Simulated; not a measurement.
Structure data:

```cif
data_structure
_symmetry_space_group_name_H-M 'P 1'
_symmetry_Int_Tables_number 1
_cell_length_a 9.9459
_cell_length_b 3.8413
_cell_length_c 7.0857
_cell_angle_alpha 90.000
_cell_angle_beta 119.255
_cell_angle_gamma 90.000
_cell_volume 236.18
loop_
_atom_site_label
_atom_site_type_symbol
_atom_site_fract_x
_atom_site_fract_y
_atom_site_fract_z
_atom_site_occupancy
Th1 Th 0.00000 0.00000 0.00000 1
Ti1 Ti 0.82334 0.00000 0.39263 1
Ti2 Ti 0.17666 0.00000 0.60737 1
O1 O 0.77862 0.50000 0.40478 1
O2 O 0.22138 0.50000 0.59522 1
O3 O 0.97489 0.00000 0.31038 1
O4 O 0.02511 0.00000 0.68962 1
O5 O 0.65450 0.00000 0.10966 1
O6 O 0.34550 0.00000 0.89034 1
Th2 Th 0.50000 0.50000 0.00000 1
Ti3 Ti 0.32334 0.50000 0.39263 1
Ti4 Ti 0.67666 0.50000 0.60737 1
O7 O 0.27862 0.00000 0.40478 1
O8 O 0.72138 0.00000 0.59522 1
O9 O 0.47489 0.50000 0.31038 1
O10 O 0.52511 0.50000 0.68962 1
O11 O 0.15450 0.50000 0.10966 1
O12 O 0.84550 0.50000 0.89034 1
```

Characterise the structure given above.

The material is ThTi$_{2}$O$_{6}$. The structure has C2/m (No. 12) symmetry and a base-centred monoclinic lattice. It has 18 atoms to the cell (2 Th, 4 Ti, 12 O). Th bonds to eight O in a distorted cubic arrangement at 2.33 to 2.85 Å. Each Ti atom is coordinated by six O at 1.86 to 2.12 Å. O takes three kinds of site: 4i with three Ti and one Th (1.98 to 2.12 Å to Ti, 2.85 Å to Th); 4i with two Ti and one Th (1.86 to 2.08 Å to Ti, 2.33 Å to Th); 4i with two Th and one Ti (2.34 Å to Th, 1.88 Å to Ti). Some metal-metal contacts may not be counted. The bonds build a three-dimensional framework.

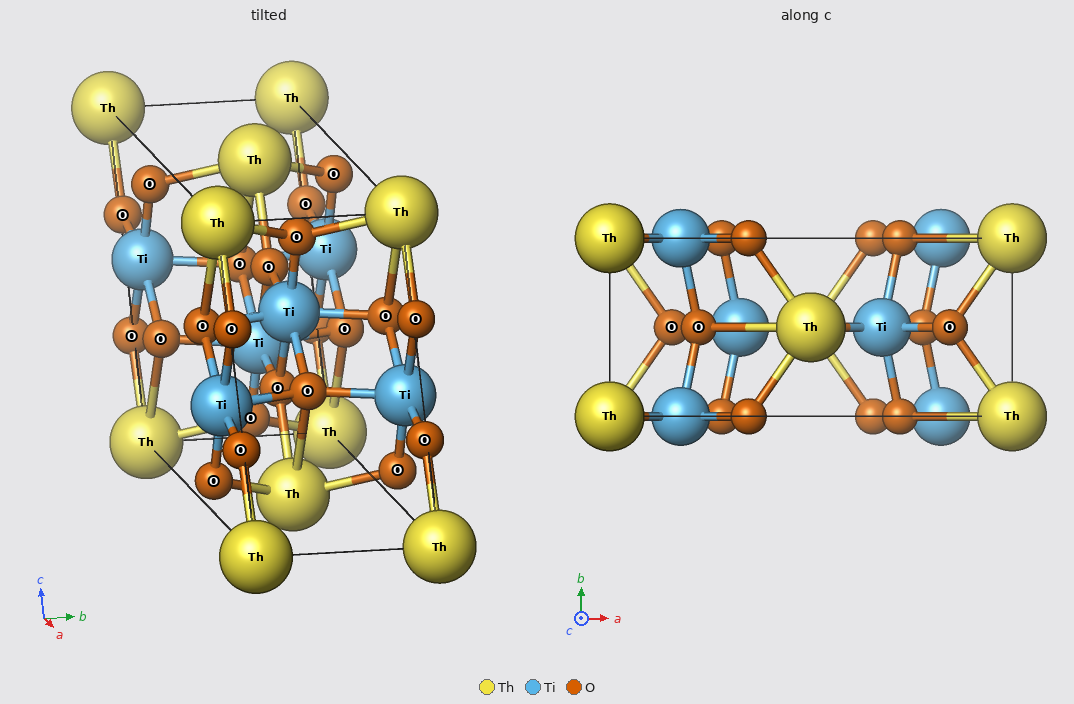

The crystal in a ball-and-stick representation, seen slightly off an axis and along the c axis. The frame is the conventional unit cell; atoms at its boundary are shown with their periodic copies.

The initial geometry was a structure as deposited in the Crystallography Open Database. Earlier steps of the study may have refined or changed the cell and positions. The program was used for an electronic-structure calculation on it.

The PBE single point behind this (36 atoms in its input) took 9.6 s of wall time on 8 threads of Intel Xeon Platinum 8259CL (Skylake/Cascade Lake). Command: `dft run input.yaml --threads 8 --pin off --max-ram 14336MiB --backend cpu --events-out ev --progress --plain --runs-dir out`. The host was shared with other jobs. The program was a development build.
